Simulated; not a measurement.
# MgS (Niningerite) (Fm-3m): settings compared

The runs below take MgS (Niningerite) through electrostatic potential, single point, relaxation of cell and atoms, with RPBE+D3(BJ)-ATM, HISS, PBEsol+D3(BJ).

Program: an electronic-structure code. These are calculated values, not measurements. Logs are shortened: lines on timing, memory, paths and dates and some standing lists are left out, and cuts for length are marked.

## 1. Starting point

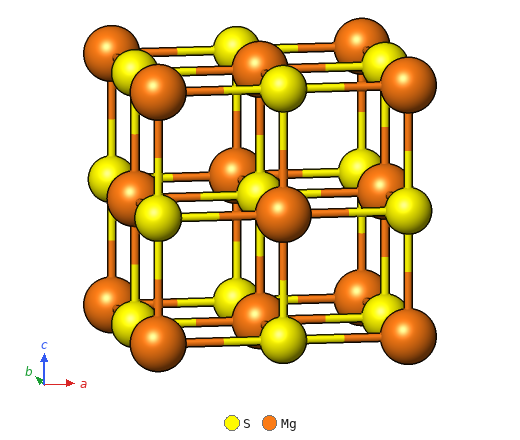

The structure, seen slightly off an axis (sulfur yellow, magnesium orange).

## 2. Electrostatic potential, RPBE+D3(BJ)-ATM, spin-orbit coupling, no magnetisation (cell strained at random at fixed volume)

input.yaml

```yaml
crystal:
  lattice:
    - [-0.004907, 2.604023, 2.612043]
    - [2.608619, -0.035162, 2.642298]
    - [2.550732, 2.576391, 0.022725]
  atoms:
    - { symbol: S, position: [0.5, 0.5, 0.5] }
    - { symbol: Mg, position: [0.0, 0.0, 0.0] }
hamiltonian:
  xc: rpbe
  pseudopotentials: { kind: paw_fr }
  dispersion: d3bjatm
kpoints:
  mp_grid: { grid: [7, 7, 7] }
scf:
  occupations: { method: methfessel_paxton, width: 0.05 }
output:
  forces: true
  stress: true
  eigenvalues: true
  write_density: true
  write_potential: true
  elf: true
  volumetric_format: npy
magnetization:
  noncollinear: true
  spin_orbit: true
```

Potentials or basis: built-in PAW.

Launch:

```sh
> dft run input.yaml --threads 1 --pin off --max-ram 2560MiB --backend cpu --events-out ev --progress --plain --runs-dir out
```

Standard output:

```text
Warning: RAYON_NUM_THREADS=1 ignored (pool sized by the plan → 1); use --threads N
Engine: dft, x86_64-unknown-linux-gnu
Pseudopotentials: kind: paw_fr
Pseudopotential: S, paw_fr, valence charge 6, recommended cutoff 420 eV (normal), S.paw#standard-fr
Pseudopotential: Mg, paw_fr, valence charge 10, recommended cutoff 420 eV (normal), Mg.paw#standard-fr
Functional definition: RPBE
  parameter kappa = 0.804
  parameter beta = 0.06672455060314922
  exchange = rpbe_x(kappa = kappa, mu = beta*pi^2/3)
  correlation = pbe_c(beta = beta)
non-collinear run that drives no moment, with spin-orbit: no starting moment large enough to seed its density (crystal.atoms[].spin), no starting occupations that ask for one, no magnetisation constraint and no magnetic field, so the semilocal B_xc is pinned to zero
Crystal: 2 atoms, lattice volume = 35.219 Å³
Basis set: ecut = 420 eV, 693 PW (Γ), exchange–correlation on 50×50×50 points (8 copies of the dense FFT grid, shifted against one another)
Bands: 24, of which v1, the nominal top of the filled ones, is band 16 counted from 1 (15 counted from 0)
Symmetry: 2 space group operations + 2 with time reversal
Magnetic group: BNS 2.5 (UNI 5), of the structure as read, at distance tolerance 3.3e-5 Å
k-points: 172 of 343
Projection manifold: j_resolved (fully-relativistic pseudo-atomic orbitals)
Non-local potential: S, projectors of the file, l = 0: 2, l = 1: 4, l = 2: 4
Non-local potential: Mg, projectors of the file, l = 0: 3, l = 1: 4, l = 2: 2
PAW form: soft (Blöchl's): semilocal exchange-correlation on the pseudo side does not see the compensation charge
PAW frozen core: S, regenerated for the run's functional, and the local potential with it (the file was generated under x = pbe(κ = 0.804, μ = 0.2195149727645171), c = pbe(β = 0.06672455060314922))
PAW frozen core: Mg, regenerated for the run's functional, and the local potential with it (the file was generated under x = pbe(κ = 0.804, μ = 0.2195149727645171), c = pbe(β = 0.06672455060314922))
PAW one-centre angular grid: S, 110 points (default); XC on 64 Gauss nodes
PAW one-centre angular grid: Mg, 110 points (default); XC on 96 Gauss nodes
Initial density: superposition of atomic densities (chi_scale 0.1, normalization cell, long waves kept (reshape's long-wave potential 0.00 eV rms))
Initial wavefunctions: pseudopotential atomic-orbital guess
Functional: x = rpbe, c = pbe(β = 0.06672455060314922)
SCF iter   1: F=—  HF=-2837.791415 eV  |F-HF|=—  |Δ(HF+E_count)|=         —  Δρ=3.75e-2  dr2=3.26e-1  dr2_m=0.00e0 (ungated)  ethr=3.10e-3  |M|=0.00e0 ∫|m|=0.00e0 μB  |m|>n=0.0e0 m-floor=0.0e0 τ_xc=0.0e0  β_m=0.30  ⟨swp⟩=6.9  Hψ=11178  notcnv=0  defer=10
preconditioner: auto → none  [insulator: Δε(μ)=2.986 eV  Ē_g=11.840 eV  σ=0.050 eV  W_gap=1.00  n_scr=8 (ndim 8)  ℏωp=17.7 eV  f_vac=0.000  D(μ)=0.00/eV (n_scr^D=0)  ε∞_Penn≈3.2]
SCF iter   2: F=—  HF=-2837.772461 eV  |F-HF|=—  |Δ(HF+E_count)|=   1.90e-2  S|Δr|=    0.00e0  Δρ=2.37e-2  dr2=1.18e-1  dr2_m=0.00e0 (ungated)  ethr=2.04e-3  |M|=0.00e0 ∫|m|=0.00e0 μB  |m|>n=0.0e0 m-floor=0.0e0 τ_xc=0.0e0  β_m=0.51  ⟨swp⟩=2.0  Hψ=2968  notcnv=0  defer=254
SCF iter   3: F=—  HF=-2837.803705 eV  |F-HF|=—  |Δ(HF+E_count)|=   3.12e-2  S|Δr|=    0.00e0  Δρ=4.37e-3  dr2=4.60e-3  dr2_m=0.00e0 (ungated)  ethr=7.37e-4  |M|=0.00e0 ∫|m|=0.00e0 μB  |m|>n=0.0e0 m-floor=0.0e0 τ_xc=0.0e0  β_m=0.59  ⟨swp⟩=2.0  Hψ=3379  notcnv=0  defer=574
SCF iter   4: F=—  HF=-2837.808387 eV  |F-HF|=—  |Δ(HF+E_count)|=   4.68e-3  S|Δr|=    0.00e0  Δρ=8.65e-4  dr2=1.47e-4  dr2_m=0.00e0 (ungated)  ethr=2.87e-5  |M|=0.00e0 ∫|m|=0.00e0 μB  |m|>n=0.0e0 m-floor=0.0e0 τ_xc=0.0e0  β_m=0.62  ⟨swp⟩=2.0  Hψ=2866  notcnv=0  defer=574
SCF iter   5: F=—  HF=-2837.808583 eV  |F-HF|=—  |Δ(HF+E_count)|=   1.97e-4  S|Δr|=    0.00e0  Δρ=1.47e-4  dr2=3.71e-6  dr2_m=0.00e0 (ungated)  ethr=9.22e-7  |M|=0.00e0 ∫|m|=0.00e0 μB  |m|>n=0.0e0 m-floor=0.0e0 τ_xc=0.0e0  β_m=0.81  ⟨swp⟩=2.1  Hψ=2535  notcnv=0  defer=574
SCF iter   6: F=—  HF=-2837.808589 eV  |F-HF|=—  |Δ(HF+E_count)|=   5.48e-6  S|Δr|=    0.00e0  Δρ=1.67e-5  dr2=1.46e-7  dr2_m=0.00e0 (ungated)  ethr=2.32e-8  |M|=0.00e0 ∫|m|=0.00e0 μB  |m|>n=0.0e0 m-floor=0.0e0 τ_xc=0.0e0  β_m=0.90  ⟨swp⟩=2.0  Hψ=2509  notcnv=0  defer=574
SCF iter   7: F=-2837.808589 eV  HF=-2837.808589 eV  |F-HF|=3.02e-10  |Δ(HF+E_count)|=   2.80e-8  S|Δr|=    0.00e0  Δρ=1.74e-6  dr2=1.19e-9  dr2_m=0.00e0 (ungated)  ethr=6.25e-10  |M|=0.00e0 ∫|m|=0.00e0 μB  |m|>n=0.0e0 m-floor=0.0e0 τ_xc=0.0e0  ⟨swp⟩=13.2  Hψ=14222  notcnv=0
SCF 1 converged in 7 iterations: F = -2837.808589 eV  dr2 = 1.19e-9
SCF converged after 7 iterations
Stability not checked: this state was not tested for a lower state beside it, because cold or Methfessel-Paxton smearing, or corrected tetrahedra, fill the levels in a way that the test cannot read (fill_not_monotonic; see scf.lower_state_search)
Magnetization: |M| = 0.0000 μB,  M = (+0.0000, +0.0000, +0.0000) μB
Absolute magnetization: 0.0000 μB (∫|m|)
  site 0: m = (+0.0000, +0.0000, +0.0000) μB, |m| = 0.0000 μB  (R = 1.07 Å)
  site 1: m = (+0.0000, +0.0000, +0.0000) μB, |m| = 0.0000 μB  (R = 1.07 Å)
Free energy (F): -2837.808589 eV
Harris-Foulkes:  -2837.808589 eV  (|F-HF|=3.02e-10)
Internal energy: -2837.808589 eV  (E = F + TS)
E sigma→0 (E₀):  -2837.808589 eV
Fermi energy:    8.118664 eV
Step filling:    the computed levels leave a gap of 2.9849 eV = 59.7 smearing widths at the electron count; against every level under it full and every level over it empty, smearing changes F+E_penalty+E_count by +0.00e0 meV and its σ→0 estimate by +0.00e0 meV
--- Per-component energies (eV) ---
  E_band       = -330.460645
  E_kinetic    = 185.164142
  E_local      = -1665.649469  (includes V_loc(G=0)·N_el)
  E_nonlocal   = 122.914977
  E_hartree    = 593.241578
  E_xc         = -128.015907
  E_vxc        = -126.943910  (∫ρ·V_xc dr)
  E_paw        = -898.854533  (= ΣΔE_a)
  E_vpaw       = -32.429553  (= ΣTr[D̂ρ^β])
  E_aug_tail   = -0.000002  (compensation charges beyond the density's cutoff)
  E_ewald      = -1043.739746
  E_disp       = -2.807480  (pairwise vdW)
  E_core_change = -0.062147  (= ΣΔE_core)
  E_smearing   = -0.000000  (= −TS)
  E_closure    = -0.000000  (closes the sum)
  Σ components = -2837.808589   (vs F -2837.808589, Δ=0.00e0)
--- Forces (eV/Å), atoms counted from 1 ---
  atom   1  S      0.00000000     0.00000000     0.00000000
  atom   2  Mg     0.00000000     0.00000000     0.00000000
  max |Σ_I F_I| component: 0.00e0 eV/Å
--- Stress (GPa, compression-positive) ---
      -11.812865       1.280591      -1.071562
        1.280591     -13.122397       0.187594
       -1.071562       0.187594     -13.512254
  P = ⅓ Tr σ = -12.8158 GPa (-128.158 kbar)
--- Band table (eV; the first three rows and the last of 172) ---
  k-point 0: bands = ["-68.4132", "-68.4132", "-35.1709", "-35.1709", "-34.8858", "-34.8858", "-34.8809", "-34.8809", "-6.1671", "-6.1671", "6.3138", "6.3138", "6.5161", "6.5161", "6.6265", "6.6265", "10.3529", "10.3529", "14.2134", "14.2134", "14.4402", "14.4402", "14.7527", "14.7527"]
  k-point 1: bands = ["-68.4132", "-68.4132", "-35.1715", "-35.1715", "-34.8866", "-34.8866", "-34.8812", "-34.8812", "-5.9636", "-5.9636", "5.3369", "5.3369", "6.2003", "6.2003", "6.3728", "6.3728", "11.2265", "11.2265", "14.3230", "14.3230", "14.5778", "14.5778", "14.6980", "14.6980"]
  k-point 2: bands = ["-68.4130", "-68.4130", "-35.1727", "-35.1727", "-34.8885", "-34.8885", "-34.8818", "-34.8818", "-5.4347", "-5.4347", "3.3486", "3.3486", "5.9564", "5.9564", "6.0765", "6.0765", "11.3762", "11.3762", "14.0130", "14.0130", "14.0297", "14.0297", "15.4567", "15.4567"]
  k-point 171: bands = ["-68.4129", "-68.4129", "-35.1738", "-35.1738", "-34.8893", "-34.8893", "-34.8833", "-34.8833", "-4.7807", "-4.7807", "1.9627", "1.9627", "5.0254", "5.0254", "5.7088", "5.7088", "11.8185", "11.8185", "12.9759", "12.9759", "13.9971", "13.9971", "16.7425", "16.7425"]
```

Run time: 18 s. Hardware: 1 thread of Intel Xeon at 2.60GHz (Ice Lake), shared host; peak memory 0.54 GiB.

What came out:

```
Free energy            : -2837.8086 eV
Pressure               : -12.8 GPa
Band gap on the k mesh : 2.98 eV, indirect (least direct gap 3.73 eV)
```

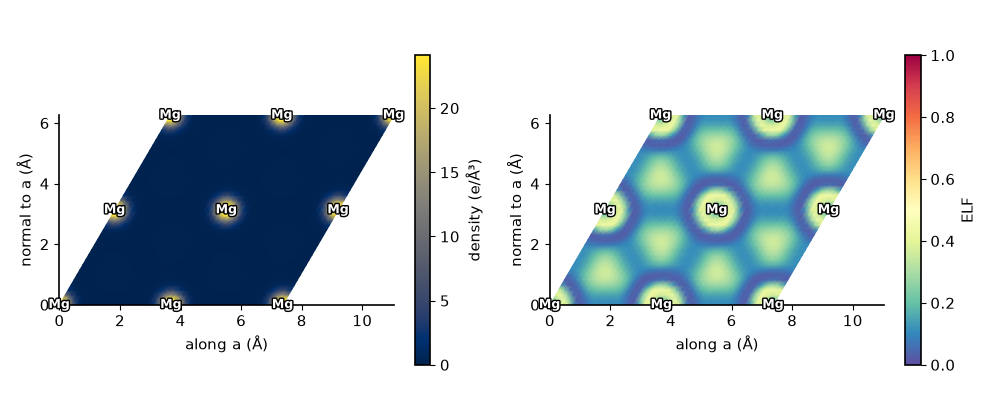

Density (left) and ELF (right) in the ac plane at y = 0.000 (fractional), which holds Mg. Only atoms in the plane are labelled; the density scale stops at 24.12 e/Å³. Both are smooth PAW fields of the valence electrons: close to the nuclei they are not physical.

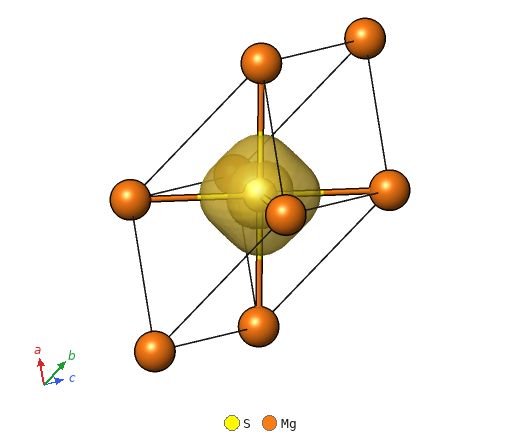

Surface of ELF = 0.82, just under the lower of the main maxima, in one cell; it is cut at the cell's faces.

The highest ELF values outside the cores: 0.88 in the shell around S, 1.0 Å from S.

Caveat: odd divisions of the mesh miss points on the zone boundary, where band edges often lie, so the gap on the mesh can be too wide. A k mesh can miss the band edges.

(Part 1 of 2 ends here.)
